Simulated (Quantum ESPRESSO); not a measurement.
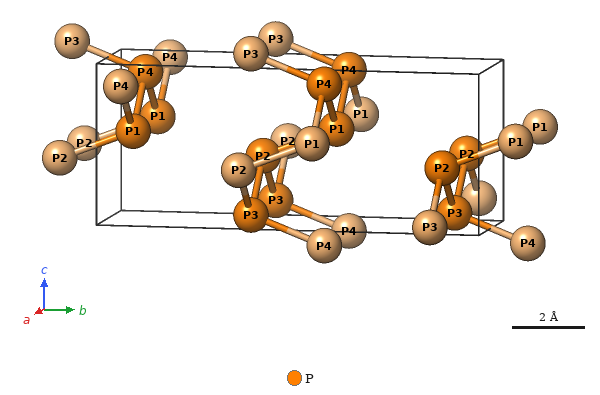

*The structure as given in the input (ball-and-stick view of the cell 2 times as large as that of the calculation, set on its symmetry axes, seen slightly off an axis; neighbours outside the cell are drawn fainter; atoms are numbered from 1 in the order of the input). An atom can appear more than once, as a periodic image.*

Near neighbours in the periodic cell (some may lie outside the picture): P has 3 P at 2.20 to 2.25 Å.

**Electronic-structure run of P (part 1 of 2)**

The run: band-structure run of P (Cmce, 4 atoms in the cell). Method and program: Kohn-Sham DFT of a periodic cell, PBEsol, GBRV 1.5 PBEsol, no spin polarisation (Quantum ESPRESSO 7.5).

The structure derives from a Materials Project entry.

The program's output:
```
This program is part of the open-source Quantum ESPRESSO suite
     for quantum simulation of materials; please cite
         "P. Giannozzi et al., J. Phys.:Condens. Matter 21 395502 (2009);
         "P. Giannozzi et al., J. Phys.:Condens. Matter 29 465901 (2017);
         "P. Giannozzi et al., J. Chem. Phys. 152 154105 (2020);
          URL
     in publications or presentations arising from this work. More details at

     Message from routine setup:
     using ibrav=0 with symmetry is DISCOURAGED, use correct ibrav instead

     K-points division:     npool     =       2
     Subspace diagonalization in iterative solution of the eigenvalue problem:
     a serial algorithm will be used

     G-vector sticks info
     --------------------
     sticks:   dense  smooth     PW     G-vecs:    dense   smooth      PW
     Sum        1845     921    311                63647    22541    4395

     Using Slab Decomposition

     bravais-lattice index     =            0
     lattice parameter (alat)  =       8.0000  a.u.
     unit-cell volume          =     552.2208 (a.u.)^3
     number of atoms/cell      =            4
     number of atomic types    =            1
     number of electrons       =        20.00
     number of Kohn-Sham states=           16
     kinetic-energy cutoff     =      45.0000  Ry
     charge density cutoff     =     360.0000  Ry
     scf convergence threshold =      8.0E-10
     mixing beta               =       0.5000
     number of iterations used =            8  plain     mixing
     Exchange-correlation= SLA  PW   PSX  PSC
                           (   1   4  10   8   0   0   0)

     celldm(1)=   8.000000  celldm(2)=   0.000000  celldm(3)=   0.000000
     celldm(4)=   0.000000  celldm(5)=   0.000000  celldm(6)=   0.000000

     crystal axes: (cart. coord. in units of alat)
               a(1) = (   0.389223  -1.290928   0.000000 )
               a(2) = (   0.389223   1.290928   0.000000 )
               a(3) = (   0.000000   0.000000   1.073278 )

     reciprocal axes: (cart. coord. in units 2 pi/alat)
               b(1) = (  1.284611 -0.387318  0.000000 )
               b(2) = (  1.284611  0.387318 -0.000000 )
               b(3) = ( -0.000000  0.000000  0.931725 )

     PseudoPot. # 1 for P  read from file:
     p_pbesol_v1.5.uspp.F.UPF
     Pseudo is Ultrasoft + core correction, Zval =  5.0
     Generated by new atomic code, or converted to UPF format
     Using radial grid of  903 points,  6 beta functions with:
                l(1) =   0
                l(2) =   0
                l(3) =   1
                l(4) =   1
                l(5) =   2
                l(6) =   2
     Q(r) pseudized with  8 coefficients,  rinner =    1.300   1.300   1.300
                                                       1.300   1.300

     atomic species   valence    mass     pseudopotential
     P                 5.00    30.97380     P ( 1.00)

      8 Sym. Ops., with inversion, found ( 4 have fractional translation)

   Cartesian axes

     site n.     atom                  positions (alat units)
         1        P      tau(   1) = (   0.3892229  -1.0434394   0.6319626  )
         2        P      tau(   2) = (   0.3892229   1.0434394   0.4413158  )
         3        P      tau(   3) = (   0.3892229  -0.2474886   0.0953234  )
         4        P      tau(   4) = (   0.3892229   0.2474886   0.9779550  )

     number of k points=    84  Fermi-Dirac smearing, width (Ry)=  0.0037
                       cart. coord. in units 2pi/alat
        k(    1) = (   0.0000000   0.0000000   0.0000000), wk =   0.0052083
        k(    2) = (   0.0000000   0.0000000   0.1552875), wk =   0.0104167
        k(    3) = (   0.0000000   0.0000000   0.3105749), wk =   0.0104167
        k(    4) = (   0.0000000   0.0000000  -0.4658624), wk =   0.0052083
        k(    5) = (   0.1605764   0.0484148   0.0000000), wk =   0.0208333
        k(    6) = (   0.1605764   0.0484148   0.1552875), wk =   0.0416667
        k(    7) = (   0.1605764   0.0484148   0.3105749), wk =   0.0416667
        k(    8) = (   0.1605764   0.0484148  -0.4658624), wk =   0.0208333
        k(    9) = (   0.3211527   0.0968296   0.0000000), wk =   0.0208333
        k(   10) = (   0.3211527   0.0968296   0.1552875), wk =   0.0416667
        k(   11) = (   0.3211527   0.0968296   0.3105749), wk =   0.0416667
        k(   12) = (   0.3211527   0.0968296  -0.4658624), wk =   0.0208333
        k(   13) = (   0.4817291   0.1452443   0.0000000), wk =   0.0208333
        k(   14) = (   0.4817291   0.1452443   0.1552875), wk =   0.0416667
        k(   15) = (   0.4817291   0.1452443   0.3105749), wk =   0.0416667
        k(   16) = (   0.4817291   0.1452443  -0.4658624), wk =   0.0208333
        k(   17) = (  -0.6423055  -0.1936591   0.0000000), wk =   0.0104167
        k(   18) = (  -0.6423055  -0.1936591   0.1552875), wk =   0.0208333
        k(   19) = (  -0.6423055  -0.1936591   0.3105749), wk =   0.0208333
        k(   20) = (  -0.6423055  -0.1936591  -0.4658624), wk =   0.0104167
        k(   21) = (   0.3211527   0.0000000   0.0000000), wk =   0.0104167
        k(   22) = (   0.3211527   0.0000000   0.1552875), wk =   0.0208333
        k(   23) = (   0.3211527   0.0000000   0.3105749), wk =   0.0208333
        k(   24) = (   0.3211527   0.0000000  -0.4658624), wk =   0.0104167
        k(   25) = (   0.4817291   0.0484148   0.0000000), wk =   0.0208333
        k(   26) = (   0.4817291   0.0484148   0.1552875), wk =   0.0416667
        k(   27) = (   0.4817291   0.0484148   0.3105749), wk =   0.0416667
        k(   28) = (   0.4817291   0.0484148  -0.4658624), wk =   0.0208333
        k(   29) = (   0.6423055   0.0968296   0.0000000), wk =   0.0208333
        k(   30) = (   0.6423055   0.0968296   0.1552875), wk =   0.0416667
        k(   31) = (   0.6423055   0.0968296   0.3105749), wk =   0.0416667
        k(   32) = (   0.6423055   0.0968296  -0.4658624), wk =   0.0208333
        k(   33) = (  -0.4817291  -0.2420739   0.0000000), wk =   0.0208333
        k(   34) = (  -0.4817291  -0.2420739   0.1552875), wk =   0.0416667
        k(   35) = (  -0.4817291  -0.2420739   0.3105749), wk =   0.0416667
        k(   36) = (  -0.4817291  -0.2420739  -0.4658624), wk =   0.0208333
        k(   37) = (  -0.3211527  -0.1936591   0.0000000), wk =   0.0208333
        k(   38) = (  -0.3211527  -0.1936591   0.1552875), wk =   0.0416667
        k(   39) = (  -0.3211527  -0.1936591   0.3105749), wk =   0.0416667
        k(   40) = (  -0.3211527  -0.1936591  -0.4658624), wk =   0.0208333
        k(   41) = (  -0.1605764  -0.1452443   0.0000000), wk =   0.0208333
        k(   42) = (  -0.1605764  -0.1452443   0.1552875), wk =   0.0416667
        k(   43) = (  -0.1605764  -0.1452443   0.3105749), wk =   0.0416667
        k(   44) = (  -0.1605764  -0.1452443  -0.4658624), wk =   0.0208333
        k(   45) = (   0.0000000  -0.0968296   0.0000000), wk =   0.0104167
        k(   46) = (   0.0000000  -0.0968296   0.1552875), wk =   0.0208333
        k(   47) = (   0.0000000  -0.0968296   0.3105749), wk =   0.0208333
        k(   48) = (   0.0000000  -0.0968296  -0.4658624), wk =   0.0104167
        k(   49) = (   0.6423055   0.0000000   0.0000000), wk =   0.0104167
        k(   50) = (   0.6423055   0.0000000   0.1552875), wk =   0.0208333
        k(   51) = (   0.6423055   0.0000000   0.3105749), wk =   0.0208333
        k(   52) = (   0.6423055   0.0000000  -0.4658624), wk =   0.0104167
        k(   53) = (   0.8028818   0.0484148   0.0000000), wk =   0.0208333
        k(   54) = (   0.8028818   0.0484148   0.1552875), wk =   0.0416667
        k(   55) = (   0.8028818   0.0484148   0.3105749), wk =   0.0416667
        k(   56) = (   0.8028818   0.0484148  -0.4658624), wk =   0.0208333
        k(   57) = (  -0.3211527  -0.2904887   0.0000000), wk =   0.0208333
        k(   58) = (  -0.3211527  -0.2904887   0.1552875), wk =   0.0416667
        k(   59) = (  -0.3211527  -0.2904887   0.3105749), wk =   0.0416667
        k(   60) = (  -0.3211527  -0.2904887  -0.4658624), wk =   0.0208333
        k(   61) = (  -0.1605764  -0.2420739   0.0000000), wk =   0.0208333
        k(   62) = (  -0.1605764  -0.2420739   0.1552875), wk =   0.0416667
        k(   63) = (  -0.1605764  -0.2420739   0.3105749), wk =   0.0416667
        k(   64) = (  -0.1605764  -0.2420739  -0.4658624), wk =   0.0208333
        k(   65) = (   0.0000000  -0.1936591   0.0000000), wk =   0.0104167
        k(   66) = (   0.0000000  -0.1936591   0.1552875), wk =   0.0208333
        k(   67) = (   0.0000000  -0.1936591   0.3105749), wk =   0.0208333
        k(   68) = (   0.0000000  -0.1936591  -0.4658624), wk =   0.0104167
        k(   69) = (   0.9634582   0.0000000   0.0000000), wk =   0.0104167
        k(   70) = (   0.9634582   0.0000000   0.1552875), wk =   0.0208333
        k(   71) = (   0.9634582   0.0000000   0.3105749), wk =   0.0208333
        k(   72) = (   0.9634582   0.0000000  -0.4658624), wk =   0.0104167
        k(   73) = (  -0.1605764  -0.3389035   0.0000000), wk =   0.0208333
        k(   74) = (  -0.1605764  -0.3389035   0.1552875), wk =   0.0416667
        k(   75) = (  -0.1605764  -0.3389035   0.3105749), wk =   0.0416667
        k(   76) = (  -0.1605764  -0.3389035  -0.4658624), wk =   0.0208333
        k(   77) = (   0.0000000  -0.2904887   0.0000000), wk =   0.0104167
        k(   78) = (   0.0000000  -0.2904887   0.1552875), wk =   0.0208333
        k(   79) = (   0.0000000  -0.2904887   0.3105749), wk =   0.0208333
        k(   80) = (   0.0000000  -0.2904887  -0.4658624), wk =   0.0104167
        k(   81) = (  -1.2846109   0.0000000   0.0000000), wk =   0.0052083
        k(   82) = (  -1.2846109   0.0000000   0.1552875), wk =   0.0104167
        k(   83) = (  -1.2846109   0.0000000   0.3105749), wk =   0.0104167
        k(   84) = (  -1.2846109   0.0000000  -0.4658624), wk =   0.0052083

     Dense  grid:    63647 G-vectors     FFT dimensions: (  72,  72,  54)

     Smooth grid:    22541 G-vectors     FFT dimensions: (  48,  48,  40)

     Initial potential from superposition of free atoms

     starting charge      19.9994, renormalised to      20.0000
     Starting wfcs are   16 randomized atomic wfcs

     Self-consistent Calculation

     iteration #  1     ecut=    45.00 Ry     beta= 0.50
     Davidson diagonalization with overlap
     ethr =  1.00E-02,  avg # of iterations =  3.5

     Threshold (ethr) on eigenvalues was too large:
     Diagonalizing with lowered threshold

     Davidson diagonalization with overlap
     ethr =  2.74E-04,  avg # of iterations =  3.8

     total energy              =     -61.90831793 Ry
     estimated scf accuracy    <       0.05635572 Ry

     iteration #  2     ecut=    45.00 Ry     beta= 0.50
     Davidson diagonalization with overlap
     ethr =  2.82E-04,  avg # of iterations =  1.0

     total energy              =     -61.90717613 Ry
     estimated scf accuracy    <       0.01048814 Ry

     iteration #  3     ecut=    45.00 Ry     beta= 0.50
     Davidson diagonalization with overlap
     ethr =  5.24E-05,  avg # of iterations =  2.8

     total energy              =     -61.90772598 Ry
     estimated scf accuracy    <       0.00018431 Ry

     iteration #  4     ecut=    45.00 Ry     beta= 0.50
     Davidson diagonalization with overlap
     ethr =  9.22E-07,  avg # of iterations =  7.9

     total energy              =     -61.90800367 Ry
     estimated scf accuracy    <       0.00002317 Ry

     iteration #  5     ecut=    45.00 Ry     beta= 0.50
     Davidson diagonalization with overlap
     ethr =  1.16E-07,  avg # of iterations =  4.7

     total energy              =     -61.90801455 Ry
     estimated scf accuracy    <       0.00000173 Ry

     iteration #  6     ecut=    45.00 Ry     beta= 0.50
     Davidson diagonalization with overlap
     ethr =  8.66E-09,  avg # of iterations =  4.1

     total energy              =     -61.90801559 Ry
     estimated scf accuracy    <       0.00000020 Ry

     iteration #  7     ecut=    45.00 Ry     beta= 0.50
     Davidson diagonalization with overlap
     ethr =  1.00E-09,  avg # of iterations =  3.7

     total energy              =     -61.90801565 Ry
     estimated scf accuracy    <       0.00000002 Ry

     iteration #  8     ecut=    45.00 Ry     beta= 0.50
     Davidson diagonalization with overlap
     ethr =  1.06E-10,  avg # of iterations =  4.4

     total energy              =     -61.90801567 Ry
     estimated scf accuracy    <          3.2E-09 Ry

     iteration #  9     ecut=    45.00 Ry     beta= 0.50
     Davidson diagonalization with overlap
     ethr =  1.59E-11,  avg # of iterations =  3.9

     End of self-consistent calculation

          k = 0.0000 0.0000 0.0000 (  2839 PWs)   bands (ev):

    -9.0997  -6.3357  -3.0488  -0.0703   1.8109   1.8346   2.6621   3.9248
     4.1667   5.5320   7.2552   7.6623   8.5655   9.5419  12.1201  12.9241

          k = 0.0000 0.0000 0.1553 (  2813 PWs)   bands (ev):

    -8.9572  -6.5686  -3.0306  -0.3329   1.4774   2.3698   2.7662   4.0889
     4.6326   4.7570   7.6946   8.3415   8.3572   9.3954  11.4082  12.1162

          k = 0.0000 0.0000 0.3106 (  2822 PWs)   bands (ev):

    -8.5439  -7.1776  -2.7630  -1.1867   1.6077   3.0557   3.3562   3.6857
     3.8418   5.6959   7.9145   8.0462   9.2934   9.8455  10.3653  11.7212

          k = 0.0000 0.0000-0.4659 (  2838 PWs)   bands (ev):

    -7.9111  -7.9111  -2.1126  -2.1126   2.3130   2.3130   3.4565   3.4565
     5.0827   5.0827   8.1048   8.1048   9.6057   9.6057  11.2896  11.2896

          k = 0.1606 0.0484 0.0000 (  2844 PWs)   bands (ev):

    -8.9072  -6.1533  -3.1319   0.1005   1.4480   1.7351   1.9589   3.4305
     4.0183   5.6440   7.4525   8.6512   9.0747   9.9224  11.1075  11.3539

          k = 0.1606 0.0484 0.1553 (  2821 PWs)   bands (ev):

    -8.7657  -6.3895  -3.0710  -0.2363   1.3841   1.5633   2.7640   3.0915
     4.7152   4.7923   8.2985   8.6543   9.1434   9.8081  10.3510  11.7344

          k = 0.1606 0.0484 0.3106 (  2818 PWs)   bands (ev):

    -8.3557  -6.9994  -2.7458  -1.1386   1.6757   1.8024   2.6777   3.5489
     4.0770   5.2910   8.9087   9.0822   9.3808   9.6763  10.0697  11.7351

          k = 0.1606 0.0484-0.4659 (  2826 PWs)   bands (ev):

    -7.7281  -7.7281  -2.0703  -2.0703   2.1635   2.1635   2.5172   2.5172
     5.1001   5.1001   8.7730   8.7730   9.9147   9.9147  11.1136  11.1136

          k = 0.3212 0.0968 0.0000 (  2814 PWs)   bands (ev):

    -8.3360  -5.6066  -3.6374  -0.0557   0.5748   0.6974   2.3655   3.1789
     4.1530   5.5638   7.2667   8.1512   9.1837   9.4866  10.5842  11.7034

          k = 0.3212 0.0968 0.1553 (  2812 PWs)   bands (ev):

    -8.1986  -5.8664  -3.4433  -0.4963   0.4340   0.8794   2.6204   3.0981
     4.2678   5.0379   7.7527   8.4610   8.8547   9.8855  11.4614  11.8148

          k = 0.3212 0.0968 0.3106 (  2817 PWs)   bands (ev):

    -7.8011  -6.4845  -2.9308  -1.3111   0.3509   1.0143   2.3750   3.6590
     4.2376   4.4046   8.1482   9.0300   9.6259  10.8061  11.3995  12.2505

          k = 0.3212 0.0968-0.4659 (  2828 PWs)   bands (ev):

    -7.1938  -7.1938  -2.1863  -2.1863   0.6444   0.6444   2.9130   2.9130
     4.3893   4.3893   8.9681   8.9681  10.3799  10.3799  11.9603  11.9603

          k = 0.4817 0.1452 0.0000 (  2804 PWs)   bands (ev):

    -7.4092  -4.8003  -4.6980  -1.8521   0.6497   1.1391   2.8869   3.4105
     3.9683   4.8902   7.0798   7.8121   8.0626   9.0927   9.4065  10.8042

          k = 0.4817 0.1452 0.1553 (  2812 PWs)   bands (ev):

    -7.2830  -5.2272  -4.2694  -1.9996   0.3555   1.1542   2.7751   3.1432
     3.9067   5.0011   7.5934   7.9008   8.4231   8.9429  10.6097  10.7044

          k = 0.4817 0.1452 0.3106 (  2809 PWs)   bands (ev):

    -6.9223  -5.7808  -3.7111  -2.4391   0.1596   0.9482   2.1587   2.9373
     4.0133   4.9731   8.0356   8.6828   9.3436   9.7703  10.8608  12.2094

          k = 0.4817 0.1452-0.4659 (  2824 PWs)   bands (ev):

    -6.3859  -6.3859  -3.0671  -3.0671   0.4265   0.4265   2.3747   2.3747
     4.4749   4.4749   9.0480   9.0480   9.5980   9.5980  12.3690  12.3690

          k =-0.6423-0.1937 0.0000 (  2802 PWs)   bands (ev):

    -6.1826  -6.1826  -3.4365  -3.4365   1.1284   1.1284   3.3554   3.3554
     4.0843   4.0843   7.3177   7.3177   8.1411   8.1411  10.0111  10.0111

          k =-0.6423-0.1937 0.1553 (  2798 PWs)   bands (ev):

    -6.0992  -6.0992  -3.5094  -3.5094   0.9636   0.9636   2.8063   2.8063
     4.5109   4.5109   7.3999   7.3999   9.0140   9.0140   9.8583   9.8583

          k =-0.6423-0.1937 0.3106 (  2818 PWs)   bands (ev):

    -5.9054  -5.9054  -3.7028  -3.7028   0.8579   0.8579   1.9775   1.9775
     4.8304   4.8304   8.2981   8.2981   9.1881   9.1881  11.0618  11.0618

          k =-0.6423-0.1937-0.4659 (  2816 PWs)   bands (ev):

    -5.7887  -5.7887  -3.8296  -3.8296   1.0450   1.0450   1.4142   1.4142
     4.9423   4.9423   8.3184   8.3184  10.1209  10.1209  11.5973  11.5973

          k = 0.3212 0.0000 0.0000 (  2825 PWs)   bands (ev):

    -8.3535  -5.5606  -3.6362  -0.0721   0.5115   0.6926   2.4202   3.2680
     4.0574   5.4954   7.4265   7.9684   9.0807   9.4065  10.5148  11.8344

          k = 0.3212 0.0000 0.1553 (  2825 PWs)   bands (ev):

    -8.2154  -5.8382  -3.4238  -0.4864   0.4677   0.7890   2.7103   3.0659
     4.2080   4.8980   7.9395   8.2772   8.8635   9.7936  11.6153  11.7766

          k = 0.3212 0.0000 0.3106 (  2815 PWs)   bands (ev):

    -7.8153  -6.4799  -2.8873  -1.2725   0.4028   1.0142   2.2770   3.5751
     4.1986   4.2525   8.0827   9.1763   9.7184  10.8519  11.5602  12.2959

          k = 0.3212 0.0000-0.4659 (  2828 PWs)   bands (ev):

    -7.2021  -7.2021  -2.1353  -2.1353   0.6986   0.6986   2.7496   2.7496
     4.3097   4.3097   8.9569   8.9569  10.6434  10.6434  12.0338  12.0338

          k = 0.4817 0.0484 0.0000 (  2788 PWs)   bands (ev):

    -7.4404  -4.7790  -4.6147  -1.9215   0.6477   1.0455   3.0121   3.5179
     3.7743   4.9951   7.2196   7.5905   7.9440   8.9172   9.3115  11.0255

          k = 0.4817 0.0484 0.1553 (  2811 PWs)   bands (ev):

    -7.3127  -5.1986  -4.2073  -2.0482   0.4167   1.0652   2.8694   3.1776
     3.7171   4.9607   7.5794   7.9850   8.3334   8.7608  10.5720  11.0433

          k = 0.4817 0.0484 0.3106 (  2823 PWs)   bands (ev):

    -6.9469  -5.7757  -3.6587  -2.4436   0.2781   1.0005   2.1241   2.8417
     3.7586   4.7637   8.0548   8.9687   9.3762   9.7751  11.2436  12.1775

          k = 0.4817 0.0484-0.4659 (  2826 PWs)   bands (ev):

    -6.3997  -6.3997  -3.0356  -3.0356   0.5671   0.5671   2.2510   2.2510
     4.1870   4.1870   9.4669   9.4669   9.5777   9.5777  12.3328  12.3328

          k = 0.6423 0.0968 0.0000 (  2807 PWs)   bands (ev):

    -6.2196  -6.1436  -3.5401  -3.3321   1.0924   1.1602   3.3355   3.3834
     3.8790   4.3006   7.2183   7.3681   8.0942   8.2715   9.8573  10.0551

          k = 0.6423 0.0968 0.1553 (  2805 PWs)   bands (ev):

    -6.1331  -6.0637  -3.5928  -3.4264   0.9012   1.0356   2.7456   2.8339
     4.3263   4.7699   7.1746   7.5302   8.9363   9.0515   9.8527  10.0221

          k = 0.6423 0.0968 0.3106 (  2816 PWs)   bands (ev):

    -5.9279  -5.8822  -3.7414  -3.6647   0.7423   0.9899   1.8397   2.1195
     4.6109   5.0208   8.0751   8.5454   8.9852   9.4846  10.9005  11.3191

          k = 0.6423 0.0968-0.4659 (  2816 PWs)   bands (ev):
```

Cost: the PBEsol band structure behind this (4 atoms in its input) took 69 s of wall time on 2 MPI ranks of Intel Xeon 6975P-C (Granite Rapids). The host was shared with other jobs.
